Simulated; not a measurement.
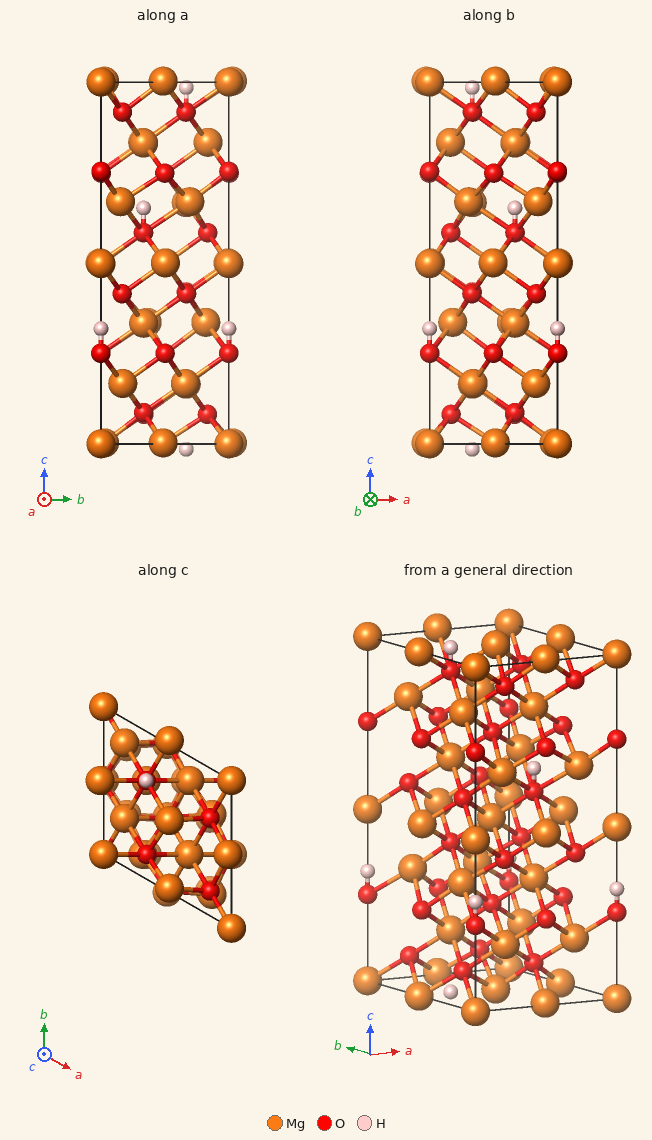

View along the a axis, along the b axis, along the c axis and from a general direction, drawn as a ball-and-stick model. The conventional unit cell is outlined; an atom on or near a face, edge or corner is repeated at each equivalent position.

Unit-cell dimensions: a = 5.96 Å, b = 5.96 Å, c = 14.60 Å, α = 90.00°, β = 90.00°, γ = 120.00°.

A stick is drawn for H–O up to 1.27 Å, Mg–O up to 2.62 Å (cut-off distances).

The composition is Mg$_{8}$HO$_{8}$.

Question: Identify the Bravais lattice.

Answer: Rhombohedral (trigonal R) lattice; the crystal system is trigonal.

Question: Which atoms are bonded to H?

Answer: One O at about 1.0 Å.

Question: How far does the bonding extend?

Answer: The bonds build a three-dimensional framework.

Its origin is a structure listed in the Materials Project, repeated into a supercell with a point defect put in. Later steps of the study changed the cell or its atoms. It was run through an electronic-structure code as a DFT input.

Timing: the PBEsol path search behind this (17 atoms in its input) took 21 s of wall time on 4 threads of virtual AMD Turin (Zen 5), with a peak memory of 0.84 GiB. The host was shared, so the time is rough. The program was a development build.
